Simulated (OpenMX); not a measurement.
**W: 7 runs along one coordinate**

System: W (Im-3m, 1 atom in the cell).
Method: Kohn-Sham DFT of a periodic cell, PBE, OpenMX 2013 PBE set, no spin polarisation (OpenMX 3.8.5).

The 7 runs differ only in the geometry, by an even scaling of the cell at fixed fractional positions. The structure derives from an entry of the Crystallography Open Database.

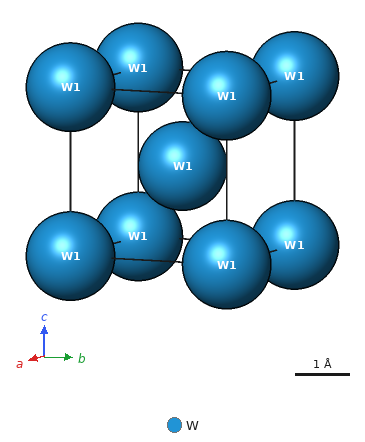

Figure 1. The structure of run 4 (spheres-only view of the cell 2 times as large as that of the calculation, set on its symmetry axes, seen slightly off an axis; atoms are numbered from 1 in the order of the input). An atom can appear more than once, as a periodic image.

### Input of run 4
```
System.CurrrentDirectory             ./
System.Name                          W
DATA.PATH                            ./DFT_DATA13
level.of.stdout                      1
level.of.fileout                     0
Species.Number                       1
<Definition.of.Atomic.Species
  W   W7.0-s3p2d2f1          W_PBE13
Definition.of.Atomic.Species>

Atoms.Number                         1
Atoms.SpeciesAndCoordinates.Unit     FRAC
<Atoms.SpeciesAndCoordinates
    1  W     0.0000000000    0.0000000000    0.0000000000   6.000  6.000
Atoms.SpeciesAndCoordinates>

Atoms.UnitVectors.Unit               Ang
<Atoms.UnitVectors
    -1.5823450000    1.5823450000    1.5823450000
     1.5823450000   -1.5823450000    1.5823450000
     1.5823450000    1.5823450000   -1.5823450000
Atoms.UnitVectors>

scf.XcType                           GGA-PBE
scf.SpinPolarization                 off
scf.ElectronicTemperature            580.226
scf.energycutoff                     400.0
scf.maxIter                          100
scf.EigenvalueSolver                 band
scf.Kgrid                            13 13 13
scf.Mixing.Type                      rmm-diisk
scf.Init.Mixing.Weight               0.05
scf.Min.Mixing.Weight                0.001
scf.Max.Mixing.Weight                0.3
scf.Mixing.History                   25
scf.Mixing.StartPulay                8
scf.criterion                        1.0e-8
MD.Type                              nomd
```

Command:
```bash
openmx W.dat -nt 1 > W.std
```

Run 6 has the same physical settings and fractional positions; its lattice vectors (Å) are:
```
  -1.603168    1.603168    1.603168
   1.603168   -1.603168    1.603168
   1.603168    1.603168   -1.603168
```

### Results, with one run withheld

```csv
run,volume per atom (Å³),"free energy per atom, from the lowest run given (meV)"
1,14.897,108.83
2,15.214,58.87
3,15.531,24.99
4,15.848,5.81
5,16.165,0.00
6,16.482,?
7,16.798,22.63
```

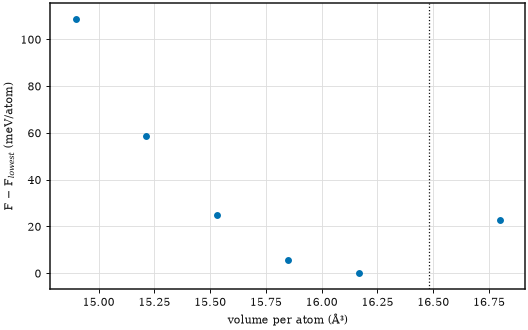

Figure 2. Free energy per atom of the runs given; the dotted line marks run 6.

What should run 6 give?

A cubic polynomial in V^(−2/3) (the Birch–Murnaghan form), fitted to the 6 runs given, misses them by at most 0.06 meV per atom. With x = V^(−2/3) − 0.15934 Å⁻², it reads F = 11.812 + 8245.3 x + 1.4343e+06 x² + 9.6262e+05 x³ (meV per atom). At run 6 it gives 5.94 meV per atom, and the run itself gives 5.98. The fit has its minimum at 16.159 Å³ per atom, where V d²F/dV² gives 308 GPa: the bulk modulus at this level, since symmetry fixes the shape and the positions.

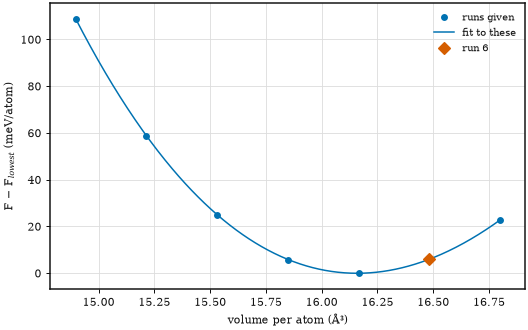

Figure 3. The fit and the withheld run.

### Some lines of the output (run 6)
```
[...]
  Cell_Volume =    111.222685018585 (Bohr^3)
        Total energy (Hartree) at MD = 1
   kloop=0
   kloop=1
   kloop=1098
```

Notes: Spin–orbit coupling is left out, which matters for W. With a small basis of atomic orbitals these values can differ much from converged plane-wave results.

Time and hardware: 7 timed runs behind this (PBE single point) took 76 to 90 s of wall time each (median 79 s), on one thread of Arm Neoverse V2. The hosts were shared with other jobs, which can slow a run.
